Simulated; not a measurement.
# Single-point calculation, with input and output: WS$_{2}$

The run: single-point calculation of WS$_{2}$ (Pm, 3 atoms in the cell). Method and program: DFT PBEsol, scalar-relativistic, plane waves, PAW, no spin polarisation.

The structure derives from a Materials Project entry. It belongs to a series of runs on one base structure; here: atom 1 (W) moved by (-0.300, -0.600) A along x and y. Figures and captions count atoms from 1; the log counts them from 0 in places.

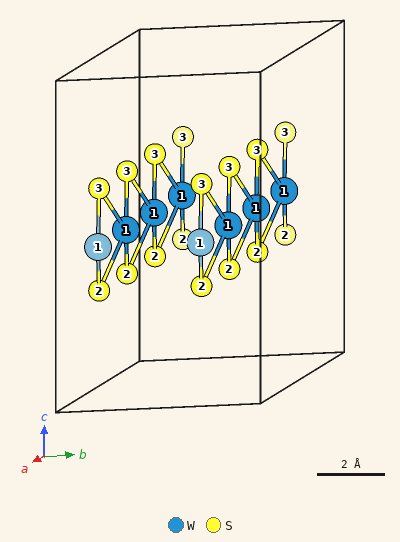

Fig. 1: The structure (ball-and-stick view of the 3 × 2 repeat of the cell, with the vacuum cut short, seen slightly off an axis; neighbours outside the cell are drawn fainter; atoms are numbered from 1 in the order of the input). An atom can appear more than once, as a periodic image. Near neighbours in the periodic cell (some may lie outside the picture): W has 4 S at 2.05 to 2.47 Å; S has 2 W at 2.05 to 2.47 Å.

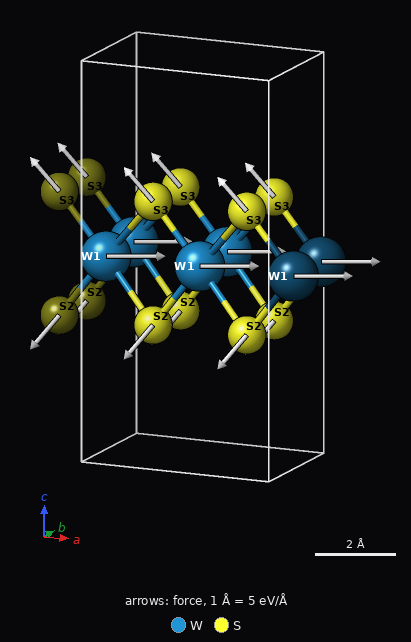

Fig. 2: Forces on the atoms as white arrows (ball-and-stick view of the 2 × 2 repeat of the cell, with the vacuum cut short, seen slightly off an axis; neighbours outside the cell are drawn fainter; atoms are numbered from 1 in the order of the input). The largest act on W1 (7.68 eV/Å); S2, S3 (5.94 eV/Å). The geometry is not a stationary point of this energy.

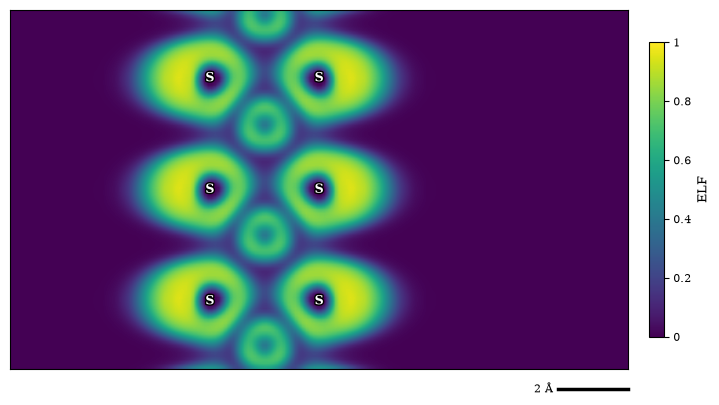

Fig. 3: ELF on the (101̄) plane of the conventional cell. Atoms in the plane: S. The fields are those of the smooth PAW valence density.

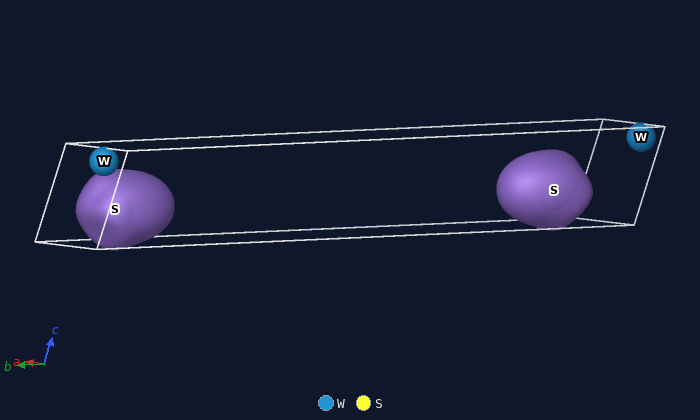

Fig. 4: Isosurface of the electron localisation function at 0.7 (purple), seen at an oblique angle. Core shells and regions of very low density are left out. Sticks mark near contacts. The outline is the cell set on symmetry axes. Values along some short contacts: W–S (2.05 Å): the ELF is about 0.50 at the midpoint.

The input that produced these results follows, with the program's output.

**The input**
```yaml
crystal:
  lattice:
    - [3.1835163552, 0.0, 0.0]
    - [-1.5917581776, 2.7570060369, 0.0]
    - [0.0, 0.0, 16.95057789]
  atoms:
    - { symbol: W, position: [0.1302842237, 0.4490392868, 0.0] }
    - { symbol: S, position: [0.6666666667, 0.3333333333, 0.90799949] }
    - { symbol: S, position: [0.6666666667, 0.3333333333, 0.09200051] }
basis:
  ecutwfc: 420
kpoints:
  mp_grid: { grid: [12, 12, 2] }
hamiltonian:
  xc: pbesol
scf:
  occupations: { method: gaussian, width: 0.05 }
output:
  forces: true
  stress: true
  eigenvalues: true
  write_density: true
  write_potential: true
  elf: true
  volumetric_format: npy
```

Run as:
```bash
dft run input.yaml --threads 1 --pin off --max-ram 2560MiB --backend cpu --events-out ev --progress --plain --runs-dir out
```

**Log**
```
Engine: dft, x86_64-unknown-linux-gnu
Pseudopotentials: kind: paw
Pseudopotential: W, paw, valence charge 14, recommended cutoff 420 eV (normal), W.paw
Pseudopotential: S, paw, valence charge 6, recommended cutoff 420 eV (normal), S.paw
Functional definition: PBEsol
  exchange = pbesol_x
  correlation = pbesol_c
Crystal: 3 atoms, lattice volume = 148.775 Å³
Basis set: ecut = 420 eV, 2937 PW (Γ), exchange–correlation on 48×48×240 points (8 copies of the dense FFT grid, shifted against one another)
Bands: 17, of which v1, the nominal top of the filled ones, is band 13 counted from 1 (12 counted from 0)
Symmetry: 2 space group operations
Space group: Pm (ITA 6), of the structure as read, at distance tolerance 5.3e-5 Å
k-points: 148 of 288 (time reversal used)
Non-local potential: W, projectors of the file, l = 0: 3, l = 1: 2, l = 2: 2, l = 3: 1
Non-local potential: S, projectors of the file, l = 0: 2, l = 1: 2, l = 2: 2
PAW form: soft (Blöchl's): semilocal exchange-correlation on the pseudo side does not see the compensation charge
PAW frozen core: W, regenerated for the run's functional, and the local potential with it (the file was generated under x = pbe(κ = 0.804, μ = 0.2195149727645171), c = pbe(β = 0.06672455060314922))
PAW frozen core: S, regenerated for the run's functional, and the local potential with it (the file was generated under x = pbe(κ = 0.804, μ = 0.2195149727645171), c = pbe(β = 0.06672455060314922))
PAW one-centre angular grid: W, 590 points (default); XC on 64 Gauss nodes
PAW one-centre angular grid: S, 110 points (default); XC on 64 Gauss nodes
Initial density: superposition of atomic densities (neutral atoms: chi_scale 0, normalization atom), corrected by the library's trained network
Initial wavefunctions: pseudopotential atomic-orbital guess
Functional: x = pbesol(κ = 0.804, μ = 0.12345679012345678), c = pbesol(β = 0.046)
SCF iter   1: F=—  HF=-12025.489004 eV  |F-HF|=—  |Δ(HF+E_count)|=         —  Δρ=7.33e-3  dr2=2.01e-1  ethr=1.77e-3  ⟨swp⟩=9.1  Hψ=18137  notcnv=0
preconditioner: auto → LDOS  [metal: Δε(μ)=0.025 eV  Ē_g=8.406 eV  σ=0.050 eV  W_gap=0.27  n_scr=10 (ndim 8)  ℏωp=12.9 eV  f_vac=0.608  D(μ)=1.00/eV (n_scr^D=4)  β→1.0]
SCF iter   2: F=—  HF=-12025.477800 eV  |F-HF|=—  |Δ(HF+E_count)|=   1.12e-2  Δρ=5.20e-3  dr2=1.41e-1  ethr=7.72e-4  ⟨swp⟩=3.2  Hψ=5683  notcnv=0
SCF iter   3: F=—  HF=-12025.455450 eV  |F-HF|=—  |Δ(HF+E_count)|=   2.24e-2  Δρ=8.62e-4  dr2=2.89e-3  ethr=5.43e-4  ⟨swp⟩=2.4  Hψ=3852  notcnv=0
SCF iter   4: F=—  HF=-12025.455254 eV  |F-HF|=—  |Δ(HF+E_count)|=   1.95e-4  Δρ=1.99e-4  dr2=7.39e-5  ethr=1.11e-5  ⟨swp⟩=2.0  Hψ=3733  notcnv=0
SCF iter   5: F=—  HF=-12025.455214 eV  |F-HF|=—  |Δ(HF+E_count)|=   4.07e-5  Δρ=3.93e-5  dr2=1.37e-6  ethr=2.84e-7  ⟨swp⟩=2.1  Hψ=3804  notcnv=0
SCF iter   6: F=—  HF=-12025.455216 eV  |F-HF|=—  |Δ(HF+E_count)|=   2.82e-6  Δρ=1.13e-5  dr2=1.73e-7  ethr=3.85e-10  ⟨swp⟩=15.9  Hψ=26217  notcnv=0
SCF iter   7: F=-12025.455217 eV  HF=-12025.455217 eV  |F-HF|=2.93e-8  |Δ(HF+E_count)|=   1.03e-7  Δρ=2.97e-6  dr2=8.33e-9  ethr=3.85e-10  ⟨swp⟩=12.6  Hψ=20577  notcnv=0
SCF 1 converged in 7 iterations: F = -12025.455217 eV  dr2 = 8.33e-9
  greatest PAW one-centre occupation: 1.000 electrons in one spin orbital (limit 2), on the W atom at site 0 (counted from 0), in its partial waves of l = 0
WARN: The output density's exchange-correlation potential varies sharply where the density is thin. Do not read a vacuum level from v_tot or v_xc, or from such a field of the output density. On a cell that repeats whose density bears no net charge and no dipole along the vacuum's axis use v_es (v_loc + v_h of the components); under efield.dipole_correction with no amplitude use v_es + v_field, which holds any external_charges[].barrier, or the levels of the report's work_function block, which leave it out; under a non-zero efield.amplitude the vacuum is tilted and has no level; on a cell that repeats and bears such a dipole with no correction it is tilted too, and efield.dipole_correction with no amplitude gives each side of its ramp a level where efield: is served; in a cell that repeats whose density bears a net charge (total_charge, or a fill off its count) it is curved and has none; of a slab under crystal.periodic whose density bears no net charge use v_es, which has a level on each side, short of where the two are joined; of another it falls or rises all the way out and has none; of a slab beside external_charges read slab_vacuum_level instead, which it has where they leave it neutral. The grid or the basis barely resolves most such structure, and the values can differ between equally converged runs; as a rule a tighter scf.convergence.dr2_threshold does not remove it. Where the density itself ripples (under the LDA too) a higher basis.ecutwfc lessens it. The files hold the spikes' plane waves up to the density's cutoff. Files: v_tot_of_output_density and the like, and their columns of v_z.tsv (output.write_potential); v_xc_of_output_density and the like, and their columns of v_comp_z.tsv (output.write_potential_components). Measured: with its Gaussian average of σ = 0.25 Å subtracted twice, the exchange-correlation potential is over 0.1 eV at 1 of the grid points where the equally averaged density (valence and model cores) is under 1e-3 e/Å³, and 0.106 eV at the most among them, at an averaged density of 7.2e-9 e/Å³. The input density's (outcome.potential() and, of a run that writes arrays, v_tot and v_xc) is over 0.1 eV, so measured, at 117 points of its own thin density, 0.145 eV at the most. See output.write_potential in the manual, Limitations
SCF converged after 7 iterations
Free energy (F): -12025.455217 eV
Harris-Foulkes:  -12025.455217 eV  (|F-HF|=2.93e-8)
Internal energy: -12025.453695 eV  (E = F + TS)
E sigma→0 (E₀):  -12025.454456 eV
Entropy (-TS):   -0.001522 eV (-0.507 meV/atom)
Fermi energy:    1.281904 eV
--- Per-component energies (eV) ---
  E_band       = -464.075360
  E_kinetic    = 674.695150
  E_local      = -12465.955542  (includes V_loc(G=0)·N_el)
  E_nonlocal   = 63.331919
  E_hartree    = 5909.349881
  E_xc         = -459.863303
  E_vxc        = -416.334931  (∫ρ·V_xc dr)
  E_paw        = -9605.697748  (= ΣΔE_a)
  E_vpaw       = -138.514943  (= ΣTr[D̂ρ^β])
  E_aug_tail   = -0.000056  (compensation charges beyond the density's cutoff)
  E_ewald      = 3858.340313
  E_core_change = 0.345691  (= ΣΔE_core)
  E_smearing   = -0.001522  (= −TS)
  E_closure    = -0.000000  (closes the sum)
  Σ components = -12025.455217   (vs F -12025.455217, Δ=0.00e0)
--- Forces (eV/Å), atoms counted from 1 ---
  atom   1  W      5.65290490     5.20110542     0.00000000
  atom   2  S     -2.82647520    -2.60054781    -4.53012069
  atom   3  S     -2.82647520    -2.60054781     4.53012069
  max |Σ_I F_I| component: 4.55e-5 eV/Å
--- Stress (GPa, compression-positive) ---
        9.660062       2.744577       0.000000
        2.744577       0.780407       0.000000
        0.000000       0.000000      15.215797
  P = ⅓ Tr σ = 8.5521 GPa (85.521 kbar)
--- Band table (eV; the first three rows and the last of 148) ---
  k-point 0: bands = ["-73.2779", "-37.9475", "-37.6626", "-37.2619", "-14.4893", "-12.7600", "-6.1854", "-3.6260", "-2.3220", "-1.8244", "-1.5632", "-0.3587", "-0.0466", "1.6358", "2.4402", "2.7592", "4.9191"]
  k-point 1: bands = ["-73.2779", "-37.9475", "-37.6626", "-37.2619", "-14.4893", "-12.7600", "-6.1854", "-3.6259", "-2.3220", "-1.8244", "-1.5632", "-0.3587", "-0.0466", "1.6359", "2.4402", "2.7593", "4.9099"]
  k-point 2: bands = ["-73.2768", "-37.9441", "-37.6681", "-37.2825", "-14.3970", "-12.6949", "-6.0906", "-3.6805", "-2.6266", "-1.7754", "-1.6290", "-0.5244", "-0.3207", "1.7923", "2.6031", "2.6978", "4.9897"]
  k-point 147: bands = ["-73.2605", "-37.9656", "-37.8805", "-37.3930", "-12.4289", "-12.0171", "-6.4396", "-4.6494", "-4.5604", "-2.9167", "-2.2472", "-0.6477", "0.4557", "1.9441", "2.6680", "4.1066", "5.5471"]
```

**Results in brief**

- outcome: converged
- space group (tolerance 0.01 Å): Pm (6)
- electrons treated: 26
- free energy: −12025.4552 eV
- Fermi energy: 1.282 eV
- gap on the k-point mesh: none (metallic)
- pressure: 8.55 GPa
- largest force (length of the vector): 7.682 eV/Å
- hardware: 1 thread of Intel Xeon (Granite Rapids), 32 GiB of memory available, shared host
- wall time: 23 s
- peak memory: 0.64 GiB

Warnings of the run: the exchange-correlation potential is rough where the density is thin. Spin–orbit coupling is left out, which matters for W.
